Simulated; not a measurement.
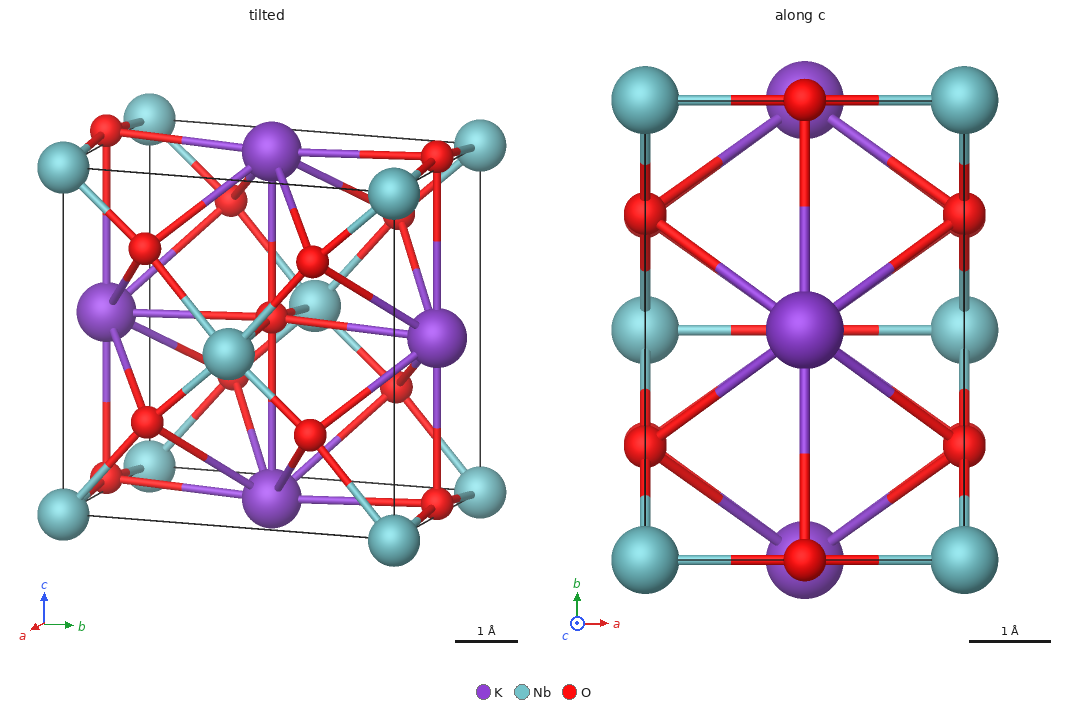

Crystal structure, ball-and-stick style, seen slightly off an axis and along the c axis. The conventional unit cell is drawn as a box.

KNbO$_{3}$, space group Amm2 (No. 38), a = 3.966 Å, b = 5.715 Å, c = 5.742 Å, α = 90.00°, β = 90.00°, γ = 90.00°. The model was built from a structure as deposited in the Crystallography Open Database. Earlier steps of the study may have refined or changed the cell and positions. The program was used for an electronic-structure calculation on it.

This one geometry was computed with an electronic-structure code (DFT, plane waves, PAW) at six levels of theory: r2SCAN, PBE with spin-orbit coupling, dielectric-dependent PBE0 (fraction 1/eps_inf of PBE), PBE0, PBE and LDA. It was relaxed beforehand with r2SCAN.

Which level gives the highest pressure at this volume, and what does that say about its equilibrium volume?

Highest: PBE with spin-orbit coupling (4.1 GPa) and PBE (4.1 GPa), which points to the largest equilibrium volume. Lowest, with the smallest volume: LDA (-6.0 GPa). Levels within 0.5 GPa of each other can't be told apart.

How does the band gap change with the level of theory?

LDA: a gap of 2.04 eV, indirect; PBE with spin-orbit coupling: a gap of 2.12 eV, indirect; PBE: a gap of 2.12 eV, indirect; r2SCAN: a gap of 2.50 eV, indirect; dielectric-dependent PBE0 (fraction 1/eps_inf of PBE): a gap of 3.65 eV, indirect; PBE0: a gap of 4.17 eV, indirect.

Collect the results in a table.

| level | cutoff (eV) | k-mesh of the run's cell | gap (eV) | pressure (GPa) |
| --- | --- | --- | --- | --- |
| r2SCAN | 500 | 6×6×6 | 2.50 | 0.0 |
| PBE with spin-orbit coupling | 420 | 6×6×6 | 2.12 | 4.1 |
| dielectric-dependent PBE0 (fraction 1/eps_inf of PBE) | 420 | 4×4×4 | 3.65 | -0.6 |
| PBE0 | 420 | 4×4×4 | 4.17 | -2.1 |
| PBE | 420 | 6×6×6 | 2.12 | 4.1 |
| LDA | 420 | 6×6×6 | 2.04 | -6.0 |

Gaps are taken on the k-mesh, the band path or extra points of each run.
